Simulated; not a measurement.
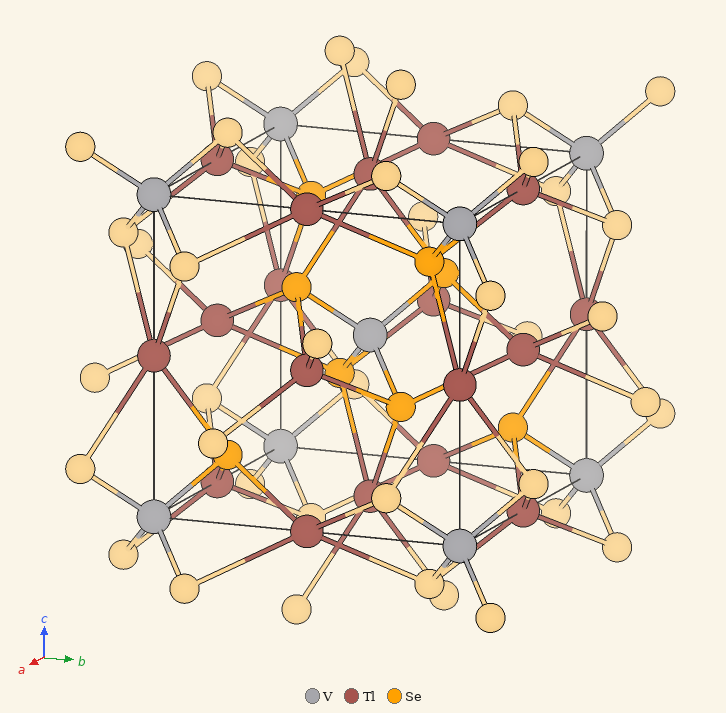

The crystal in a ball-and-stick representation, seen slightly off an axis. The frame is the conventional unit cell; atoms at its boundary are shown with their periodic copies. Outside the box, the atoms bonded to those within are drawn, in fainter colours.

Tl3VSe4, space group I-43m (No. 217), a = 7.729 Å, b = 7.729 Å, c = 7.729 Å, α = 90.00°, β = 90.00°, γ = 90.00°. Origin of the cell: a structure listed in the Materials Project. Earlier steps of the study, as a rule a relaxation of our own, may have changed the cell and positions, so they can lie some per cent off the listed ones. It was run through an electronic-structure code as a DFT input.

This one geometry was computed with an electronic-structure code (DFT, plane waves, PAW) at five levels of theory: PBE0, r2SCAN, PBE, HSE06 and PBE with spin-orbit coupling.

Question: How does the band gap change with the level of theory?

Answer: PBE with spin-orbit coupling: a gap of 1.52 eV, indirect; PBE: a gap of 1.57 eV, direct; r2SCAN: a gap of 1.77 eV, direct; HSE06: a gap of 2.30 eV, direct; PBE0: a gap of 2.99 eV, direct.

Question: Collect the results in a table.

Answer:
| level | cutoff (eV) | k-mesh of the run's cell | gap (eV) | pressure (GPa) |
| --- | --- | --- | --- | --- |
| PBE0 | 420 | 4×4×4 | 2.99 | 0.7 |
| r2SCAN | 500 | 6×6×6 | 1.77 | 0.9 |
| PBE | 420 | 6×6×6 | 1.57 | 1.9 |
| HSE06 | 420 | 4×4×4 | 2.30 | 0.7 |
| PBE with spin-orbit coupling | 420 | 6×6×6 | 1.52 | 1.8 |

Gaps are taken on the k-mesh, the band path or extra points of each run.

Time and hardware: 5 timed runs behind this (inputs of 8 atoms) took 17 s to 3.3 min of wall time each (median 94 s), on 4 threads of Arm Neoverse V1. Among them: PBE band structure, 17 s; r2SCAN single point, 17 s; PBE0 single point, 3.2 min; HSE06 single point, 3.3 min. Launch command: `dft run input.yaml --threads 4 --pin off --max-ram 5529MiB --backend cpu --events-out ev --progress --plain --runs-dir out`. Each time covers all that its run computed. The hosts were shared, and the program was a development build.
